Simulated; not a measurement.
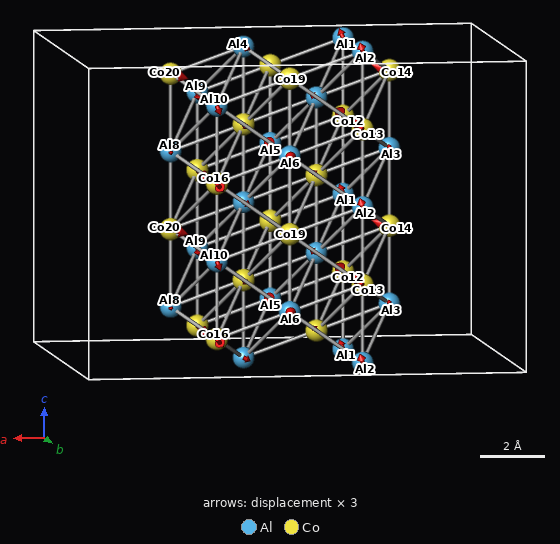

A relaxation of a wire of composition AlCo. The starting structure is drawn; red arrows show the displacements (the part carried along by the change of the cell is left out), 3 times their true length.

The picture is a ball-and-stick view of the 2 repeat of the cell, with the vacuum cut short, seen from a free direction.

Case: wire along [1 1 1], 20 atoms a period.

Level of theory: DFT PBE, scalar-relativistic, plane waves, PAW. Set-up: plane-wave cutoff 420 eV; k-point mesh 1 × 1 × 11; occupations gaussian; smearing width 0.05 eV; no spin polarisation; cell relaxed at fixed a, b, alpha, beta, gamma; force threshold 0.02 eV/Å; at most 45 steps.

> What happened in the run?

After 4 accepted moves (5 points after the start) the energy has fallen by 0.863 eV per cell of the calculation. Largest force component: 1 eV/Å at the start, 0.012 eV/Å at the end. The SCF was repeated once at an unchanged geometry on a basis and grid sized afresh for the cell, which shifted the energy by 3.8 meV per cell of the calculation at most. The largest moves relative to the structure's centre, 0.20 Å, are those of Co atoms. Largest moves by element: Co 0.20 Å, Al 0.15 Å. Along the periodic axis the drawn cell goes c 9.879 → 9.588 Å (−2.9 %). Near-neighbour distances that change, for instance: Al–Al 2.852 → 2.653 Å, Co–Co 2.852 → 2.667 Å, Co–Co 2.852 → 2.694 Å, Al–Co 2.470 → 2.330 Å.

Limits of the set-up: the k-point mesh may be coarse for a cell with partly filled bands.

The PBE cell relaxation behind this (20 atoms in its input) took 88 s on 4 threads of Intel Xeon 6975P-C (Granite Rapids), with a peak memory of 3.1 GiB. Launch command: `dft run input.yaml --threads 4 --pin off --max-ram 11264MiB --backend cpu --events-out ev --progress --plain --runs-dir out`. The host was shared, and the program was a development build.
